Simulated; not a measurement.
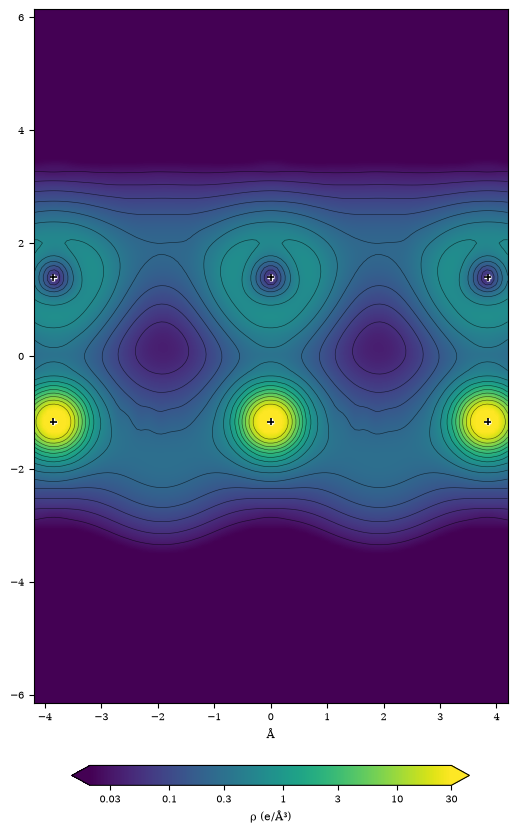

The valence pseudo-density on a plane through atoms (crosses mark nuclei in the plane).

All numbers below come from DFT PBEsol, scalar-relativistic, plane waves, PAW.

Candidates:
A. GaP (slab), a = 3.85 Å, b = 3.85 Å, c = 17.93 Å, α = 90.00°, β = 90.00°, γ = 120.00°. Relaxed with some atoms held in place (force components of up to 0.8 eV/Å remain on those); PAW files of the earlier set (soft_1).
B. AlGaAs₂, a = 4.01 Å, b = 4.01 Å, c = 19.63 Å, α = 90.00°, β = 90.00°, γ = 120.00°. Space group R3m; a structure from a database of computed crystals, not necessarily the ambient phase; PAW files of the earlier set (soft_1).

Which candidate gave the map?

Candidate A: GaP on the (100) plane of the calculation cell, a cut from vacuum to vacuum, which holds Ga and P. Ga–P (2.55 Å): ρ is about 0.35 e/Å³ halfway.

Wall times with 4 atoms in the input: PBEsol relaxation, 18 s on one thread of Intel Xeon 6975P-C (Granite Rapids); PBEsol cell relaxation, 66 s on one thread of Arm Neoverse V2. This isn't a like-for-like benchmark. The hosts were shared, so the times are rough. The program was a development build.
